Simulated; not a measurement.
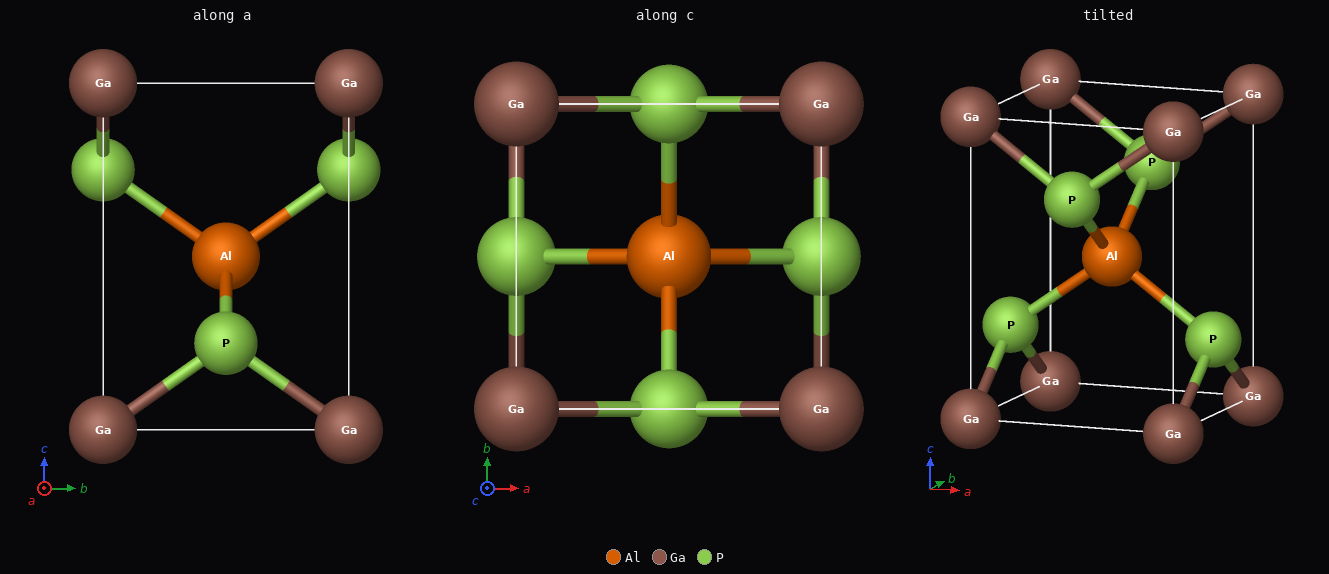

Drawn in the ball-and-stick manner and seen along the a axis, along the c axis and slightly off an axis. The lines enclose the conventional unit cell; boundary atoms appear with their images.

Q: Which compound is drawn?

A: AlGaP2. The cell holds 1 Al, 1 Ga, 2 P, counting shared atoms by their share.

Q: What lattice type does the structure have?

A: Primitive tetragonal.

Q: Give the coordination environment of Al.

A: Each Al has four P in a tetrahedral arrangement.

Q: Does the bonding give isolated units, chains, sheets or a framework?

A: The bonds build a three-dimensional framework.

Its origin is a structure listed in the Materials Project. What is shown is the relaxed result from DFT, PBEsol, plane waves, PAW.

Cost: the PBEsol relaxation behind this (4 atoms in its input) took 24 s of wall time on 2 threads of Intel Xeon Platinum 8488C (Sapphire Rapids), with a peak memory of 0.54 GiB. The host was shared, and the program was a development build.
